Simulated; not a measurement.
Here is a crystal structure:

```cif
data_structure
_symmetry_space_group_name_H-M 'P 1'
_symmetry_Int_Tables_number 1
_cell_length_a 5.5453
_cell_length_b 5.5453
_cell_length_c 3.0741
_cell_angle_alpha 90.000
_cell_angle_beta 90.000
_cell_angle_gamma 120.000
_cell_volume 81.87
loop_
_atom_site_label
_atom_site_type_symbol
_atom_site_fract_x
_atom_site_fract_y
_atom_site_fract_z
_atom_site_occupancy
Th1 Th 0.00000 0.00000 0.00000 1
B1 B 0.33333 0.66667 0.00000 1
B2 B 0.66667 0.33333 0.00000 1
Ru1 Ru 0.50000 0.00000 0.50000 1
Ru2 Ru 0.50000 0.50000 0.50000 1
Ru3 Ru 0.00000 0.50000 0.50000 1
```

Q: Describe what this structure looks like.

A: The structure is one of ThB₂Ru₃. Space group P6/mmm (No. 191), lattice primitive hexagonal. Its structure type: CeCo₃B₂ type. The cell has 6 atoms, namely 1 Th, 2 B, 3 Ru. B bonds to six Ru and three Th (2.22 Å to Ru, 3.20 Å to Th). Not all metal-metal contacts are counted. The bonds build a three-dimensional framework.

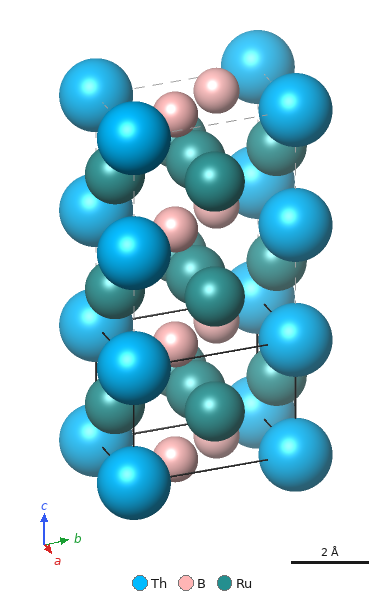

The image is a spheres-only drawing of a crystal, viewed slightly off an axis. The solid box is one conventional unit cell, and 1×1×3 cells are shown.

Provenance: a structure as deposited in the Crystallography Open Database. Earlier steps of the study may have refined or changed the cell and positions. The program was used for an electronic-structure calculation on it.

Timing: the PBE single point with spin-orbit coupling behind this (6 atoms in its input) took 29 s of wall time on 4 threads of Arm Neoverse V1, with a peak memory of 1.1 GiB. Launch command: `dft run input.yaml --threads 4 --pin off --max-ram 8192MiB --backend cpu --events-out ev --progress --plain --runs-dir out`. The host was shared, so the time is rough. The program was a development build.
